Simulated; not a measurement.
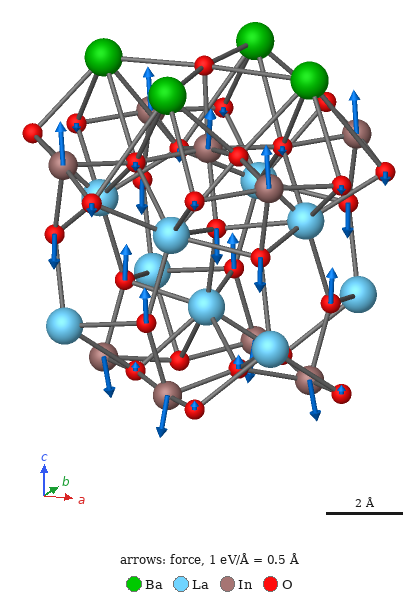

Starting geometry of crystalline BaLa2In2O7 (set up in P4_2/mnm) with the computed forces as blue arrows. The picture is a ball-and-stick view of the atoms within 5.8 Å of the atom that moves most (axes of the cell of the calculation), seen slightly off an axis.

These are results of an electronic-structure code, DFT, PBE, plane-wave PAW, default files, scalar-relativistic, not measurements. (plane-wave cutoff 420 eV; k-point mesh 4 × 4 × 1; occupations fermi dirac; smearing width 0.02 eV; no spin polarisation; atoms relaxed in a fixed cell; force threshold 0.02 eV/Å; at most 60 steps)

**What follows when this structure is relaxed?**

It isn't relaxed: the largest force vector, on In atoms, is 2.35 eV/Å. The atoms end up moving mostly along the starting forces (cosine between the two patterns 0.86). The energy falls by 42.2 meV per atom in 6 accepted moves (7 points after the start). Largest force component: 2.3 eV/Å at the start, 0.01 eV/Å at the end. The line search rejected the trial step at point 1 of the run, counted from 0. The largest moves, 0.14 Å, are those of O atoms. Largest moves by element: O 0.14 Å, In 0.10 Å, La 0.04 Å, Ba 0.01 Å. The cell doesn't change. Some distances before and after: In–O 2.136 → 2.367 Å, La–O 2.435 → 2.300 Å, Ba–O 3.153 → 3.234 Å, In–O 2.215 → 2.134 Å. Bond angles that change, for instance: In–O–In 150.7° → 141.3°, O–In–O 173.9° → 166.8°, In–O–In 171.6° → 165.2°. The space group stays P4_2/mnm (No. 136).

Timing: the run behind this (48 atoms in its input) took 13 min on one thread of Intel Xeon Platinum 8175M (Skylake/Cascade Lake). The command was `dft run input.yaml --threads 1 --pin off --max-ram 3072MiB --backend cpu --events-out ev --progress --plain --runs-dir out`. The host was shared, and the program was a development build.
